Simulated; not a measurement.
# Run report: MnAs, geometry relaxation (part 2 of 2)

The same run, continued: MnAs (4 atoms in the cell); DFT r2SCAN, scalar-relativistic, plane waves, PAW, spin-polarised; cutoff 500 eV, 12×12×8 k-mesh, Gaussian smearing of 0.05 eV, collinear spins. The structure derives from an entry of the Crystallography Open Database.

Geometry of the input (Å; fractional positions):
```
3.7611  0.0000  0.0000
-1.8805  3.2572  0.0000
0.0000  0.0000  5.6672
Mn 0.0000  0.0000  0.0000
Mn 0.0000  0.0000  0.5000
As 0.3333  0.6667  0.2500
As 0.6667  0.3333  0.7500
```

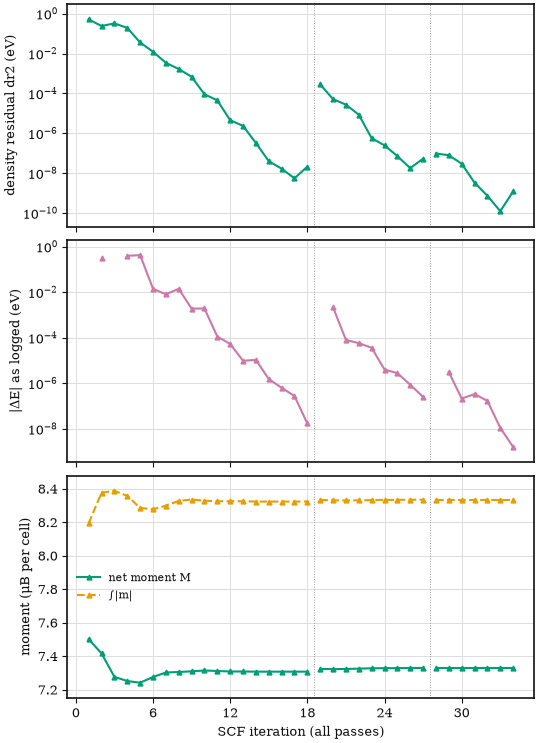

Convergence of the self-consistent field: density residual dr2, size of the energy change and magnetic moment against the SCF iteration. The dotted lines part the SCF passes of the relaxation: geometry steps, rejected trials and re-solves on a re-selected basis. The passes take 18, 9 and 7 iterations. The net moment goes from 7.5 to 7.3 μB per cell.

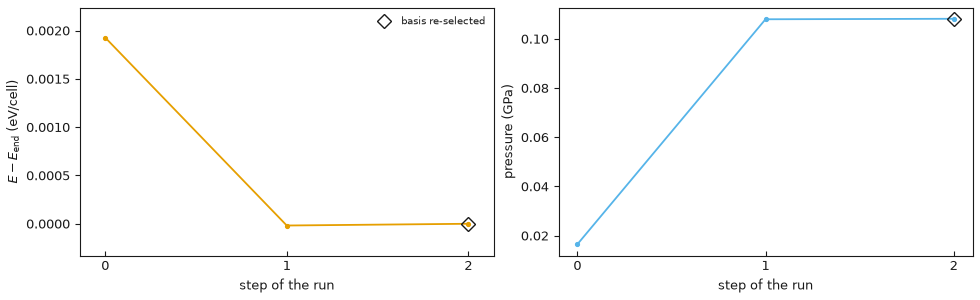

Progress of the relaxation, step by step (the first geometry is step 0 here and step 1 in the log).

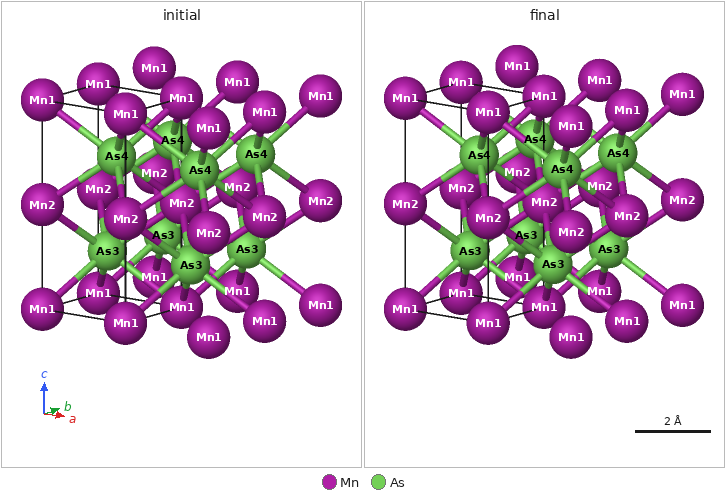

Before (left) and after (right) the relaxation, at one scale (ball-and-stick view of the cell of the calculation, repeated 2 × 2 × 1, seen slightly off an axis). Over 1 geometry step the energy falls by 1.9 meV per cell of the calculation. All forces vanish by symmetry, so only the cell relaxes. The pressure goes from 0.02 to 0.11 GPa. The atoms keep their places relative to the cell (all moves are under 0.005 Å). The drawn cell changes at constant volume: a = b 3.761 → 3.746 Å (−0.4 %), c 5.667 → 5.713 Å (+0.8 %). The space group stays P6_3/mmc (No. 194). A last SCF at the same geometry on a re-selected plane-wave basis shifts the energy by +0.0 meV per cell of the calculation. (Atoms are counted from 1 in the order of the input.)

```
basis re-selected at this cell: Δ(F+E_penalty+E_count) = +1.817e-5 eV, ΔP = +0.000 GPa vs the last step (what re-selecting the basis moved, of the pressure what is left beyond the Pulay correction that the steps carried, after the strain that the cell walked since its last selection, with what the two solves' SCF thresholds leave and, on support functions, any second-order correction that the steps lacked; it is no measure of the basis error at this ecutwfc). This SCF's stress stands 2.67e-2 GPa from its target on what of the cell is left free (relax.cell.stress_tol is 4.00e-1 GPa) and its largest allowed force component is 3.47e-18 eV/Å (relax.f_tol is 4.00e-2 eV/Å): within both
an SCF from antiferromagnetic starting moments (-3.97, 3.97, 0.00, 0.00 Bohr magnetons, atom by atom) was not made, so that it is not known whether that order lies lower: the deck asks for what bars it, or types moments that do (magnetization.spin_polarized, in the input reference, names some of the keys), or the run goes by scf.lower_state_search: light, the default, which as a rule tries one only behind a close that has lost an order of both signs, or on which an open d or half-filled 4f shell of a PAW file has lost a moment that was set nearer to Hund's than to what is left; or, under a Hubbard U, one that names an f shell that the input leaves bare beside given moments, or a larger moment for a shell of low spin that is given one. standard, with a start from the atoms, tries one behind each close (in a relaxation, ahead of its steps or at their end). To set out from that order, type those moments (crystal.atoms[].spin; where shells were raised to Hund's moment, beside crystal.symmetry.detect: false) under scf.lower_state_search: light. The bands of the close that named these starting moments, or of the one ahead of a search that led to it (under cold or Methfessel-Paxton smearing those of the Gaussian ahead of it) read a cost of +233.62 meV for the turn to them, carried on from a small turn (+233.62 by the pairs of d shells alone)
SCF converged after 7 iterations
Stability not checked: this state was not tested for a lower state beside it, because the mixer in use, unlike msr1, does not test its closes by its own steps (another_mixer; see scf.mixing.algorithm and scf.lower_state_search)
Magnetization: 7.3298 μB (33.6649 up, 26.3351 down)
Absolute magnetization: 8.3339 μB (∫|ρ↑−ρ↓|, with the PAW one-centre terms)
Spin contamination: 0.4328 ħ² per cell (⟨S²⟩ above its minimum at these occupations)
Per-site moments (μB) at R_I (Å): [(3.7324705616851253, 1.0691062850329678), (3.7324705616851226, 1.0691062850329676), (-0.16894413239768866, 1.0691062850329678), (-0.16894413239768838, 1.0691062850329676)]
Free energy (F): -17538.947665 eV
Harris-Foulkes:  -17538.947665 eV  (|F-HF|=9.60e-10)
Internal energy: -17538.945723 eV  (E = F + TS)
E sigma→0 (E₀):  -17538.946694 eV
Entropy (-TS):   -0.001942 eV (-0.486 meV/atom)
Fermi energy:    12.998927 eV
--- Per-component energies (eV) ---
  E_band       = -996.329472
  E_kinetic    = 810.336779
  E_local      = -7225.419605  (includes V_loc(G=0)·N_el)
  E_nonlocal   = -840.043423
  E_hartree    = 3460.085970
  E_xc         = -366.026197
  E_vxc        = -488.456368  (∫ρ·V_xc dr)
  E_paw        = -6325.352282  (= ΣΔE_a)
  E_vpaw       = -203.353487  (= ΣTr[D̂ρ^β])
  E_aug_tail   = -0.000023  (compensation charges beyond the density's cutoff)
  E_vtau       = 30.432578  (kinetic-family band-sum trace: ∫τ·v_τ [+ j·A + Jᵃ·Aᵃ] dr)
  E_ewald      = -7049.046040
  E_core_change = -3.480902  (= ΣΔE_core)
  E_smearing   = -0.001942  (= −TS)
  E_closure    = 0.000000  (closes the sum)
  Σ components = -17538.947665   (vs F -17538.947665, Δ=0.00e0)
--- Forces (eV/Å), atoms counted from 1 ---
  atom   1  Mn    -0.00000000     0.00000000    -0.00000000
  atom   2  Mn     0.00000000    -0.00000000     0.00000000
  atom   3  As     0.00000000    -0.00000000     0.00000000
  atom   4  As     0.00000000     0.00000000    -0.00000000
  max |Σ_I F_I| component: 3.16e-30 eV/Å
--- Stress (GPa, compression-positive) ---
        0.094811      -0.000000       0.000000
        0.000000       0.094811      -0.000000
        0.000000      -0.000000       0.134903
  P = ⅓ Tr σ = 0.1082 GPa (1.082 kbar)
--- Band table (eV; the first three rows and the last of 190) ---
  k-point 0 ↑: bands = ["-72.2961", "-72.2879", "-39.8227", "-39.8227", "-39.8139", "-39.8139", "-39.7287", "-39.6365", "-23.3516", "-23.3516", "-23.3454", "-23.3454", "-23.3382", "-23.3372", "-23.3369", "-23.3369", "-23.3359", "-23.3359", "-0.6668", "1.9574", "6.1607", "8.0821", "8.0821", "8.5118", "9.0605", "9.0605", "9.3212", "9.3212", "10.1095", "10.1095", "11.4020", "13.3427", "13.3427", "14.4182", "15.3725", "15.3725", "16.8609", "17.9885", "19.8103", "19.8103", "22.8569"]
  k-point 1 ↑: bands = ["-72.2958", "-72.2883", "-39.8224", "-39.8224", "-39.8142", "-39.8142", "-39.7252", "-39.6400", "-23.3514", "-23.3514", "-23.3457", "-23.3457", "-23.3381", "-23.3372", "-23.3369", "-23.3369", "-23.3359", "-23.3359", "-0.6028", "1.7703", "6.4216", "8.1237", "8.1237", "8.5411", "9.0853", "9.0853", "9.2761", "9.2761", "10.0264", "10.0264", "11.3405", "13.4726", "13.4726", "13.9794", "15.3310", "15.3310", "16.9834", "18.3164", "19.7977", "19.7977", "22.1669"]
  k-point 2 ↑: bands = ["-72.2949", "-72.2891", "-39.8214", "-39.8214", "-39.8152", "-39.8152", "-39.7153", "-39.6501", "-23.3507", "-23.3507", "-23.3464", "-23.3464", "-23.3380", "-23.3373", "-23.3367", "-23.3367", "-23.3360", "-23.3360", "-0.4131", "1.3259", "7.0649", "8.2453", "8.2453", "8.6062", "9.1411", "9.1411", "9.1580", "9.1580", "9.8314", "9.8314", "11.2035", "13.0410", "13.8045", "13.8045", "15.2007", "15.2007", "17.3289", "18.8332", "19.7973", "19.7973", "21.3042"]
  k-point 94 ↓: bands = ["-67.0100", "-67.0100", "-34.5238", "-34.5238", "-34.5231", "-34.5231", "-34.5042", "-34.5042", "-23.3745", "-23.3745", "-23.3738", "-23.3738", "-23.3665", "-23.3665", "-23.3600", "-23.3600", "-23.3599", "-23.3599", "1.6153", "1.6153", "7.8319", "7.8319", "8.1993", "8.1993", "10.7662", "10.7662", "14.1802", "14.1802", "14.2017", "14.2017", "14.8096", "14.8096", "15.2295", "15.2295", "17.4277", "17.4277", "19.6309", "19.6309", "21.0201", "21.0201", "23.1722"]
--- Relaxed structure (2 steps of the walk, 2 accepted, 1 SCFs on fresh bases) ---
  F+E_penalty+E_count = -17538.94766496 eV   max|allowed force component| = 3.469e-18 eV/Å   (the final SCF, on the basis selected at the relaxed cell)
  cell:  # Å, volume = 69.4255 Å³
    - [3.745963879527223, -1.7624262573757236e-34, -2.753791027149568e-35]
    - [-1.8729819397636116, 3.2440998813294857, 3.92073869888163e-35]
    - [-4.149434774375544e-35, 4.426063759333913e-35, 5.712962357526858]
  atoms:
    - { symbol: Mn, position: [-1.6138430741166028e-36, 4.773425324959451e-36, -2.5487873135685764e-35] }
    - { symbol: Mn, position: [-6.244440101353262e-35, 4.619443862863986e-37, 0.5] }
    - { symbol: As, position: [0.33333333333333337, 0.6666666666666669, 0.25] }
    - { symbol: As, position: [0.666666666666667, 0.33333333333333337, 0.75] }
--- Löwdin populations: 4 sites ---
  site symbol       q [e]    m [muB]
     0     Mn     14.1046     3.9327
     1     Mn     14.1046     3.9327
     2     As     15.7533    -0.2796
     3     As     15.7533    -0.2796
  spilling = 0.004735 (of n_electrons = 60.000000)
```

## File populations.tsv
```
# site	symbol	l	j	q_up	q_dn
# orbitals = lowdin
# n_electrons = 60.000000
# spilling = 0.004735
0	Mn	0_3S	-	0.999316	0.999446
0	Mn	0_4S	-	0.291344	0.230582
0	Mn	1_3P	-	2.998332	2.998252
0	Mn	2_3D	-	4.729657	0.857663
1	Mn	0_3S	-	0.999316	0.999446
1	Mn	0_4S	-	0.291344	0.230582
1	Mn	1_3P	-	2.998332	2.998252
1	Mn	2_3D	-	4.729657	0.857663
2	As	0_4S	-	0.908065	0.862326
2	As	1_4P	-	1.829271	2.155042
2	As	2_3D	-	4.999546	4.999098
3	As	0_4S	-	0.908065	0.862326
3	As	1_4P	-	1.829271	2.155042
3	As	2_3D	-	4.999546	4.999098
```

## Trajectory as extended XYZ (Å, eV, eV/Å), 3 frames, from step=1 to step=3
```
4
Lattice="3.7611 0.0000 0.0000 -1.8805 3.2572 0.0000 0.0000 0.0000 5.6672" Properties=species:S:1:pos:R:3:forces:R:3 step=1 energy=-17538.94574 pressure_GPa=0.02
Mn    0.0000    0.0000    0.0000    0.0000   0.0000   0.0000
Mn    0.0000    0.0000    2.8336    0.0000   0.0000   0.0000
As    0.0000    2.1714    1.4168    0.0000   0.0000   0.0000
As    1.8805    1.0857    4.2504    0.0000   0.0000   0.0000
4
Lattice="3.7460 0.0000 0.0000 -1.8730 3.2441 0.0000 0.0000 0.0000 5.7130" Properties=species:S:1:pos:R:3:forces:R:3 step=2 energy=-17538.94768 pressure_GPa=0.11
Mn    0.0000    0.0000    0.0000    0.0000   0.0000   0.0000
Mn    0.0000    0.0000    2.8565    0.0000   0.0000   0.0000
As    0.0000    2.1627    1.4282    0.0000   0.0000   0.0000
As    1.8730    1.0814    4.2847    0.0000   0.0000   0.0000
4
Lattice="3.7460 0.0000 0.0000 -1.8730 3.2441 0.0000 0.0000 0.0000 5.7130" Properties=species:S:1:pos:R:3:forces:R:3 step=3 energy=-17538.94766 pressure_GPa=0.11
Mn    0.0000    0.0000    0.0000    0.0000   0.0000   0.0000
Mn    0.0000    0.0000    2.8565    0.0000   0.0000   0.0000
As    0.0000    2.1627    1.4282    0.0000   0.0000   0.0000
As    1.8730    1.0814    4.2847    0.0000   0.0000   0.0000
```

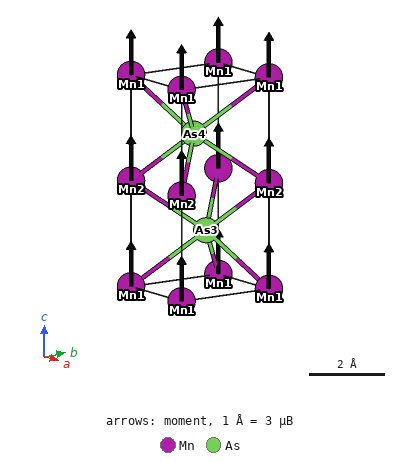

Magnetic moments of the sites as black arrows (ball-and-stick view of the cell of the calculation, seen slightly off an axis; atoms are numbered from 1 in the order of the input); small moments hardly show. The run is collinear, so the axis drawn is arbitrary. Site moments: Mn1, Mn2 (3.73 μB); As3, As4 (−0.17 μB). They are counted near the atoms and needn't add up to the moment of the cell.

## Key numbers

```tsv
quantity	value
outcome	converged
space group (tolerance 0.01 Å)	P6₃/mmc (194)
electrons treated	60
free energy	−17538.9477 eV
Fermi energy	12.999 eV
gap on the k-point mesh	none (metallic)
net moment of the cell	7.33 μB
integrated absolute moment	8.33 μB
pressure	0.11 GPa
final volume	69.43 Å³
largest force (length of the vector) at the end	under 0.001 eV/Å
final cell	a = 3.746 Å, b = 3.746 Å, c = 5.713 Å, α = 90.00°, β = 90.00°, γ = 120.00°
hardware	4 threads of Intel Xeon (Granite Rapids), 16 GiB of memory available, shared host
wall time	33 s (CPU time 2.1 min)
peak memory	1 GiB
```
